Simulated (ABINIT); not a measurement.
## Run report: GaP, dielectric calculation (part 2 of 2)

GaP (2 atoms in the cell); Kohn-Sham DFT of a periodic cell, PBE, PseudoDojo NC SR PBE v0.4.1 standard, no spin polarisation (ABINIT 10.8.3); cutoff 1088.46 eV, 4×4×4 k-mesh, fixed occupations. The structure derives from an entry of the Crystallography Open Database.

Geometry of the input (Å; fractional positions):
```
0.0000  2.7252  2.7252
2.7252  0.0000  2.7252
2.7252  2.7252  0.0000
Ga 0.0000  0.0000  0.0000
P  0.7500  0.7500  0.7500
```

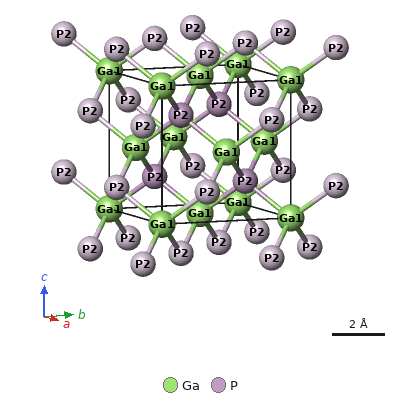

**Figure 1.** The structure as given in the input (ball-and-stick view of the cell 4 times as large as that of the calculation, set on its symmetry axes, seen slightly off an axis; neighbours outside the cell are drawn fainter; atoms are numbered from 1 in the order of the input).

Log, continued
```
================================================================================
== DATASET  2 ==================================================================

--- !DatasetInfo
iteration_state: {dtset: 2, }
dimensions: {natom: 2, nkpt: 128, mband: 9, nsppol: 1, nspinor: 1, nspden: 1, mpw: 3311, }
cutoff_energies: {ecut:  40.0, pawecutdg:  -1.0, }
electrons: {nelect:   1.80000000E+01, charge:   0.00000000E+00, occopt:   1.00000000E+00, tsmear:   1.00000000E-02, }
meta: {optdriver: 1, rfelfd: 2, }
...

 mkfilename : getwfk/=0, take file _WFK from output of DATASET   1.

 Exchange-correlation functional for the present dataset will be:
  GGA: Perdew-Burke-Ernzerhof functional - ixc=11
  J.P.Perdew, K.Burke, M.Ernzerhof, PRL 77, 3865 (1996)

 Real(R)+Recip(G) space primitive vectors, cartesian coordinates (Bohr,Bohr^-1):
 R(1)=  0.0000000  5.1499761  5.1499761  G(1)= -0.0970878  0.0970878  0.0970878
 R(2)=  5.1499761  0.0000000  5.1499761  G(2)=  0.0970878 -0.0970878  0.0970878
 R(3)=  5.1499761  5.1499761  0.0000000  G(3)=  0.0970878  0.0970878 -0.0970878
 Unit cell volume ucvol=  2.7317795E+02 bohr^3
 Angles (23,13,12)=  6.00000000E+01  6.00000000E+01  6.00000000E+01 degrees
 setup1 : take into account q-point for computing boxcut.

 getcut: wavevector=  0.0000  0.0000  0.0000  ngfft=  45  45  45
         ecut(hartree)=     40.000   => boxcut(ratio)=   2.12196
--------------------------------------------------------------------------------

 ==>  initialize data related to q vector <==

 The list of irreducible perturbations for this q vector is:
    1)    idir= 1    ipert=   3
    2)    idir= 2    ipert=   3
    3)    idir= 3    ipert=   3

================================================================================

--------------------------------------------------------------------------------
 Perturbation wavevector (in red.coord.)   0.000000  0.000000  0.000000
 Perturbation : derivative vs k along direction   1
 The set of symmetries contains only one element for this perturbation.
 symkpt : not enough symmetry to change the number of k points.

--------------------------------------------------------------------------------

--------------------------------------------------------------------------------

 Initialisation of the first-order wave-functions :
  ireadwf=   0

--- !BeginCycle
iteration_state: {dtset: 2, }
solver: {iscf: -3, nstep: 80, nline: 4, wfoptalg: 0, }
tolerances: {tolwfr: 1.00E-18, }
...

     iter   2DEtotal(Ha)        deltaE(Ha) residm    vres2
-ETOT  1  -41.788278262588     -4.179E+01 1.074E+00 0.000E+00
 ETOT  2  -41.941245486705     -1.530E-01 4.669E-02 0.000E+00
 ETOT  3  -41.944793758670     -3.548E-03 2.851E-03 0.000E+00
 ETOT  4  -41.944979221498     -1.855E-04 2.433E-04 0.000E+00
 ETOT  5  -41.944991842141     -1.262E-05 1.968E-05 0.000E+00
 ETOT  6  -41.944992790722     -9.486E-07 1.757E-06 0.000E+00
 ETOT  7  -41.944992865366     -7.464E-08 1.436E-07 0.000E+00
 ETOT  8  -41.944992871395     -6.030E-09 1.311E-08 0.000E+00
 ETOT  9  -41.944992871891     -4.956E-10 1.068E-09 0.000E+00
 ETOT 10  -41.944992871932     -4.118E-11 9.885E-11 0.000E+00
 ETOT 11  -41.944992871936     -3.439E-12 8.079E-12 0.000E+00
 ETOT 12  -41.944992871936     -3.126E-13 7.562E-13 0.000E+00
 ETOT 13  -41.944992871936     -1.421E-14 6.168E-14 0.000E+00
 ETOT 14  -41.944992871936     -2.132E-14 5.808E-15 0.000E+00
 ETOT 15  -41.944992871936      2.842E-14 4.717E-16 0.000E+00
 ETOT 16  -41.944992871936     -7.105E-15 4.480E-17 0.000E+00
 ETOT 17  -41.944992871936     -2.132E-14 3.615E-18 0.000E+00
 ETOT 18  -41.944992871936      7.105E-15 9.986E-19 0.000E+00

 At SCF step   18   max residual=  9.99E-19 < tolwfr=  1.00E-18 =>converged.
================================================================================

 ----iterations are completed or convergence reached----

 Mean square residual over all n,k,spin=   54.447E-20; max=  99.864E-20
 dfpt_looppert : ek2=    4.0189543217E+01
          f-sum rule ratio=    1.0049739959E+00
 Expectation of eigenvalue derivatives (hartree) for nkpt= 128  k points:
  (in case of degenerate eigenvalues, averaged derivative)
 kpt#   1, nband=  9, wtk=  0.00781, kpt= -0.1250 -0.2500  0.0000 (reduced coord)
   0.00460   -0.00357   -0.00290    0.00283   -0.00144   -0.03921   -0.08976    0.17060
   0.24546
 prteigrs : prtvol=0 or 1, do not print more k-points.

 2DEtotal=   -0.4194499287E+02 Ha. Also 2DEtotal=   -0.114138140212E+04 eV
    (  non-var. 2DEtotal :   -4.1944992870E+01 Ha)

--------------------------------------------------------------------------------
 Perturbation wavevector (in red.coord.)   0.000000  0.000000  0.000000
 Perturbation : derivative vs k along direction   2
 The set of symmetries contains only one element for this perturbation.
 symkpt : not enough symmetry to change the number of k points.

--------------------------------------------------------------------------------

--------------------------------------------------------------------------------

 Initialisation of the first-order wave-functions :
  ireadwf=   0

--- !BeginCycle
iteration_state: {dtset: 2, }
solver: {iscf: -3, nstep: 80, nline: 4, wfoptalg: 0, }
tolerances: {tolwfr: 1.00E-18, }
...

     iter   2DEtotal(Ha)        deltaE(Ha) residm    vres2
-ETOT  1  -41.788278262452     -4.179E+01 1.074E+00 0.000E+00
 ETOT  2  -41.941245486569     -1.530E-01 4.669E-02 0.000E+00
 ETOT  3  -41.944793758534     -3.548E-03 2.851E-03 0.000E+00
 ETOT  4  -41.944979221362     -1.855E-04 2.433E-04 0.000E+00
 ETOT  5  -41.944991842005     -1.262E-05 1.968E-05 0.000E+00
 ETOT  6  -41.944992790586     -9.486E-07 1.757E-06 0.000E+00
 ETOT  7  -41.944992865230     -7.464E-08 1.436E-07 0.000E+00
 ETOT  8  -41.944992871259     -6.030E-09 1.311E-08 0.000E+00
 ETOT  9  -41.944992871755     -4.955E-10 1.068E-09 0.000E+00
 ETOT 10  -41.944992871796     -4.129E-11 9.885E-11 0.000E+00
 ETOT 11  -41.944992871799     -3.340E-12 8.079E-12 0.000E+00
 ETOT 12  -41.944992871800     -3.553E-13 7.562E-13 0.000E+00
 ETOT 13  -41.944992871800      2.132E-14 6.168E-14 0.000E+00
 ETOT 14  -41.944992871800     -4.974E-14 5.808E-15 0.000E+00
 ETOT 15  -41.944992871800     -7.105E-15 4.717E-16 0.000E+00
 ETOT 16  -41.944992871800      2.842E-14 4.480E-17 0.000E+00
 ETOT 17  -41.944992871800     -7.105E-15 3.615E-18 0.000E+00
 ETOT 18  -41.944992871800      1.421E-14 9.986E-19 0.000E+00

 At SCF step   18   max residual=  9.99E-19 < tolwfr=  1.00E-18 =>converged.
================================================================================

 ----iterations are completed or convergence reached----

 Mean square residual over all n,k,spin=   54.454E-20; max=  99.864E-20
 dfpt_looppert : ek2=    4.0189543217E+01
          f-sum rule ratio=    1.0049739959E+00
 Expectation of eigenvalue derivatives (hartree) for nkpt= 128  k points:
  (in case of degenerate eigenvalues, averaged derivative)
 kpt#   1, nband=  9, wtk=  0.00781, kpt= -0.1250 -0.2500  0.0000 (reduced coord)
   0.00751   -0.00233   -0.00317    0.00032   -0.00092   -0.18288    0.58569    0.12148
   0.16267
 prteigrs : prtvol=0 or 1, do not print more k-points.

 2DEtotal=   -0.4194499287E+02 Ha. Also 2DEtotal=   -0.114138140212E+04 eV
    (  non-var. 2DEtotal :   -4.1944992870E+01 Ha)

--------------------------------------------------------------------------------
 Perturbation wavevector (in red.coord.)   0.000000  0.000000  0.000000
 Perturbation : derivative vs k along direction   3
 The set of symmetries contains only one element for this perturbation.
 symkpt : not enough symmetry to change the number of k points.

--------------------------------------------------------------------------------

--------------------------------------------------------------------------------

 Initialisation of the first-order wave-functions :
  ireadwf=   0

--- !BeginCycle
iteration_state: {dtset: 2, }
solver: {iscf: -3, nstep: 80, nline: 4, wfoptalg: 0, }
tolerances: {tolwfr: 1.00E-18, }
...

     iter   2DEtotal(Ha)        deltaE(Ha) residm    vres2
-ETOT  1  -41.788278262316     -4.179E+01 1.074E+00 0.000E+00
 ETOT  2  -41.941245486433     -1.530E-01 4.669E-02 0.000E+00
 ETOT  3  -41.944793758398     -3.548E-03 2.851E-03 0.000E+00
 ETOT  4  -41.944979221226     -1.855E-04 2.433E-04 0.000E+00
 ETOT  5  -41.944991841869     -1.262E-05 1.968E-05 0.000E+00
 ETOT  6  -41.944992790450     -9.486E-07 1.757E-06 0.000E+00
 ETOT  7  -41.944992865094     -7.464E-08 1.436E-07 0.000E+00
 ETOT  8  -41.944992871123     -6.029E-09 1.311E-08 0.000E+00
 ETOT  9  -41.944992871619     -4.956E-10 1.068E-09 0.000E+00
 ETOT 10  -41.944992871660     -4.118E-11 9.885E-11 0.000E+00
 ETOT 11  -41.944992871664     -3.546E-12 8.079E-12 0.000E+00
 ETOT 12  -41.944992871664     -3.055E-13 7.562E-13 0.000E+00
 ETOT 13  -41.944992871664     -4.974E-14 6.168E-14 0.000E+00
 ETOT 14  -41.944992871664     -7.105E-15 5.808E-15 0.000E+00
 ETOT 15  -41.944992871664      1.421E-14 4.717E-16 0.000E+00
 ETOT 16  -41.944992871664     -7.105E-15 4.480E-17 0.000E+00
 ETOT 17  -41.944992871664     -2.132E-14 3.615E-18 0.000E+00
 ETOT 18  -41.944992871664      2.842E-14 9.986E-19 0.000E+00

 At SCF step   18   max residual=  9.99E-19 < tolwfr=  1.00E-18 =>converged.
================================================================================

 ----iterations are completed or convergence reached----

 Mean square residual over all n,k,spin=   54.502E-20; max=  99.864E-20
 dfpt_looppert : ek2=    4.0189543217E+01
          f-sum rule ratio=    1.0049739959E+00
 Expectation of eigenvalue derivatives (hartree) for nkpt= 128  k points:
  (in case of degenerate eigenvalues, averaged derivative)
 kpt#   1, nband=  9, wtk=  0.00781, kpt= -0.1250 -0.2500  0.0000 (reduced coord)
  -0.00606    0.00295    0.00303   -0.00158    0.00118    0.11104   -0.24797   -0.14604
  -0.20406
 prteigrs : prtvol=0 or 1, do not print more k-points.

 2DEtotal=   -0.4194499287E+02 Ha. Also 2DEtotal=   -0.114138140212E+04 eV
    (  non-var. 2DEtotal :   -4.1944992869E+01 Ha)
================================================================================

 ---- first-order wavefunction calculations are completed ----

 Total localisation tensor (bohr^2) in cartesian coordinates
  WARNING : still subject to testing - especially symmetries.
      direction              matrix element
   alpha     beta       real part   imaginary part
     1        1       1.8824091829    0.0000000000
     1        2       0.9412045915    0.0000000000
     1        3       0.9412045915   -0.0000000000
     2        1       0.9412045915    0.0000000000
     2        2       1.8824091829    0.0000000000
     2        3       0.9412045915   -0.0000000000
     3        1       0.9412045915   -0.0000000000
     3        2       0.9412045915   -0.0000000000
     3        3       1.8824091829   -0.0000000000

 respfn : d/dk was computed, but no 2DTE, so no DDB output.

================================================================================
== DATASET  3 ==================================================================

--- !DatasetInfo
iteration_state: {dtset: 3, }
dimensions: {natom: 2, nkpt: 128, mband: 9, nsppol: 1, nspinor: 1, nspden: 1, mpw: 3311, }
cutoff_energies: {ecut:  40.0, pawecutdg:  -1.0, }
electrons: {nelect:   1.80000000E+01, charge:   0.00000000E+00, occopt:   1.00000000E+00, tsmear:   1.00000000E-02, }
meta: {optdriver: 1, rfelfd: 3, }
...

 mkfilename : getwfk/=0, take file _WFK from output of DATASET   1.

 mkfilename : getddk/=0, take file _1WF from output of DATASET   2.

 Exchange-correlation functional for the present dataset will be:
  GGA: Perdew-Burke-Ernzerhof functional - ixc=11
  J.P.Perdew, K.Burke, M.Ernzerhof, PRL 77, 3865 (1996)

 Real(R)+Recip(G) space primitive vectors, cartesian coordinates (Bohr,Bohr^-1):
 R(1)=  0.0000000  5.1499761  5.1499761  G(1)= -0.0970878  0.0970878  0.0970878
 R(2)=  5.1499761  0.0000000  5.1499761  G(2)=  0.0970878 -0.0970878  0.0970878
 R(3)=  5.1499761  5.1499761  0.0000000  G(3)=  0.0970878  0.0970878 -0.0970878
 Unit cell volume ucvol=  2.7317795E+02 bohr^3
 Angles (23,13,12)=  6.00000000E+01  6.00000000E+01  6.00000000E+01 degrees
 setup1 : take into account q-point for computing boxcut.

 getcut: wavevector=  0.0000  0.0000  0.0000  ngfft=  45  45  45
         ecut(hartree)=     40.000   => boxcut(ratio)=   2.12196
--------------------------------------------------------------------------------

 ==>  initialize data related to q vector <==

 The list of irreducible perturbations for this q vector is:
    1)    idir= 1    ipert=   4

================================================================================

 The perturbation idir=   2  ipert=   4 is
 symmetric of a previously calculated perturbation.
 So, its SCF calculation is not needed.

 The perturbation idir=   3  ipert=   4 is
 symmetric of a previously calculated perturbation.
 So, its SCF calculation is not needed.

--------------------------------------------------------------------------------
 Perturbation wavevector (in red.coord.)   0.000000  0.000000  0.000000
 Perturbation : homogeneous electric field along direction   1
 The set of symmetries contains only one element for this perturbation.
 symkpt : not enough symmetry to change the number of k points.

--------------------------------------------------------------------------------

--------------------------------------------------------------------------------

 Initialisation of the first-order wave-functions :
  ireadwf=   0

--- !BeginCycle
iteration_state: {dtset: 3, }
solver: {iscf: 7, nstep: 80, nline: 4, wfoptalg: 0, }
tolerances: {tolvrs: 1.00E-09, }
...

     iter   2DEtotal(Ha)        deltaE(Ha) residm    vres2
-ETOT  1  -230.44784255952     -2.304E+02 4.448E+01 5.226E+04
 ETOT  2  -243.54167664435     -1.309E+01 3.960E+00 3.861E+03
 ETOT  3  -244.38624029842     -8.446E-01 9.676E-02 7.352E+01
 ETOT  4  -244.39995282265     -1.371E-02 1.468E-02 2.480E+01
 ETOT  5  -244.40789897584     -7.946E-03 3.806E-04 2.632E-01
 ETOT  6  -244.40797901054     -8.003E-05 9.000E-05 1.240E-02
 ETOT  7  -244.40798262827     -3.618E-06 1.519E-06 6.090E-04
 ETOT  8  -244.40798286934     -2.411E-07 3.655E-07 1.765E-05
 ETOT  9  -244.40798288054     -1.120E-08 5.689E-09 6.565E-07
 ETOT 10  -244.40798288120     -6.594E-10 1.492E-09 4.774E-08
 ETOT 11  -244.40798288124     -3.826E-11 2.523E-11 2.309E-09
 ETOT 12  -244.40798288124     -6.196E-12 7.018E-12 9.654E-11

 At SCF step   12       vres2   =  9.65E-11 < tolvrs=  1.00E-09 =>converged.
-open ddk wf file :runo_DS2_1WF7
-open ddk wf file :runo_DS2_1WF8
-open ddk wf file :runo_DS2_1WF9
================================================================================

 ----iterations are completed or convergence reached----

 Mean square residual over all n,k,spin=   28.659E-15; max=  70.177E-13

 2DEtotal=   -0.2444079829E+03 Ha. Also 2DEtotal=   -0.665068002378E+04 eV
    (  non-var. 2DEtotal :   -2.4440798103E+02 Ha)
================================================================================

 ---- first-order wavefunction calculations are completed ----

 ==> Compute Derivative Database <==
 The violation of the charge neutrality conditions
 by the effective charges is as follows :
    atom        electric field
 displacement     direction
       1               1       -0.089539        0.000000
       1               2        0.000000        0.000000
       1               3        0.000000        0.000000
       2               1       -0.000000        0.000000
       2               2       -0.089539        0.000000
       2               3       -0.000000        0.000000
       3               1        0.000000        0.000000
       3               2       -0.000000        0.000000
       3               3       -0.089539        0.000000

 Effective charge tensors after
 imposition of the charge neutrality (if requested by user),
 and eventual restriction to some part :
   atom    displacement
         1         1    2.190703E+00    2.214667E-16    5.758535E-16
         1         2   -2.226225E-16    2.190703E+00   -5.569303E-16
         1         3    2.226225E-16   -2.214667E-16    2.190703E+00
         2         1   -2.190703E+00   -2.214667E-16   -5.758535E-16
         2         2    2.226225E-16   -2.190703E+00    5.569303E-16
         2         3   -2.226225E-16    2.214667E-16   -2.190703E+00
 Now, the imaginary part of the dynamical matrix is zeroed

  Dielectric tensor, in cartesian coordinates,
     j1       j2             matrix element
  dir pert dir pert     real part    imaginary part

   1    4   1    4        11.0709174560        -0.0000000000

   2    4   2    4        11.0709174560        -0.0000000000

   3    4   3    4        11.0709174560        -0.0000000000

  Effective charges, in cartesian coordinates,
  (from electric field response)
   if specified in the inputs, charge neutrality has been imposed
     j1       j2             matrix element
  dir pert dir pert     real part    imaginary part

   1    1   1    4         2.1907031781         0.0000000000
   1    2   1    4        -2.1907031781         0.0000000000

   2    1   2    4         2.1907031781         0.0000000000
   2    2   2    4        -2.1907031781         0.0000000000

   3    1   3    4         2.1907031781         0.0000000000
   3    2   3    4        -2.1907031781         0.0000000000

== END DATASET(S) ==============================================================
================================================================================

 -outvars: echo values of variables after computation  --------
            acell      7.2831660764E+00  7.2831660764E+00  7.2831660764E+00 Bohr
           etotal1    -8.3428633557E+01
           etotal2    -4.1944992872E+01
           etotal3    -2.4440798288E+02
            fcart1     6.6376953514E-30  6.6376953514E-30 -1.9913086054E-29
                      -6.6376953514E-30 -6.6376953514E-30  1.9913086054E-29
            fcart3     0.0000000000E+00  0.0000000000E+00  0.0000000000E+00
                       0.0000000000E+00  0.0000000000E+00  0.0000000000E+00
            rprim      0.0000000000E+00  7.0710678120E-01  7.0710678120E-01
                       7.0710678120E-01  0.0000000000E+00  7.0710678120E-01
                       7.0710678120E-01  7.0710678120E-01  0.0000000000E+00
           strten1    -8.8007533916E-05 -8.8007533916E-05 -8.8007533916E-05
                       0.0000000000E+00  0.0000000000E+00  0.0000000000E+00
           strten3     0.0000000000E+00  0.0000000000E+00  0.0000000000E+00
                       0.0000000000E+00  0.0000000000E+00  0.0000000000E+00
           xangst      0.0000000000E+00  0.0000000000E+00  0.0000000000E+00
                       4.0878749973E+00  4.0878749973E+00  4.0878749973E+00
             xred      0.0000000000E+00  0.0000000000E+00  0.0000000000E+00
                       7.5000000000E-01  7.5000000000E-01  7.5000000000E-01
 Calculation completed.
```

Summary

- outcome: converged
- space group (tolerance 0.01 Å): F-43m (216)
- electrons treated: 18
- free energy: −2270.2088 eV
- Fermi energy: 4.121 eV
- pressure: 2.59 GPa
- largest force (length of the vector): under 0.001 eV/Å
- ε∞ (xx, yy, zz): 11.07, 11.07, 11.07
- Born charges (mean of the diagonal): Ga1 (2.19 e); P2 (−2.19 e)

Remarks

The k-point mesh may be coarse for a cell of this size, so the results may not be converged.

Hardware used: one thread of Intel Xeon Platinum 8488C (Sapphire Rapids). The host was shared with other jobs.
